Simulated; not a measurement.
```
CELL_PARAMETERS angstrom
2.98012 0.00000 0.00000
-1.49006 2.58086 0.00000
0.00000 0.00000 3.29747
ATOMIC_POSITIONS crystal
B 0.33333 0.66667 0.50000
B 0.66667 0.33333 0.50000
W 0.00000 0.00000 0.00000
```

Space group P6/mmm; computed pressure about 3 GPa in this cell.

Computed with DFT LDA, scalar-relativistic, plane waves, PAW.

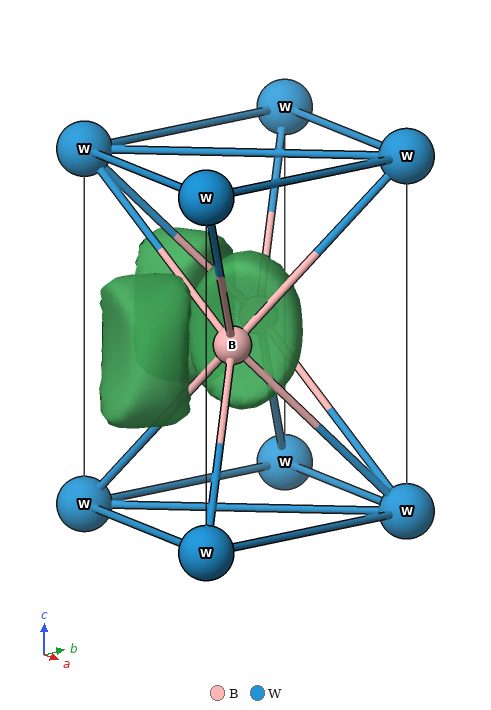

B$_{2}$W. Isosurface of the electron localisation function at 0.65 (green), seen slightly off an axis. Only the valence region is drawn (cores and ρ < 0.01 e/Å³ removed). Sticks mark near contacts.

**Describe the localisation domains.**

The surface consists of three regions between bonded B–B atoms, counted in one cell of 3 atoms. Regions shared between cells count once. Along the contacts the grid gives the following. B–B (1.72 Å): the ELF peaks at about 0.85 between the atoms. B–W (2.38 Å): the ELF peaks at about 0.60 in the valence shell of B, 0.8 Å from its nucleus, and is about 0.25 at the midpoint; no shared electron pair shows on this line.

The LDA cell relaxation behind this (3 atoms in its input) took 17 s (wall time) on one thread of Intel Xeon 6975P-C (Granite Rapids), with a peak memory of 0.42 GiB. The host was shared, and the program was a development build.
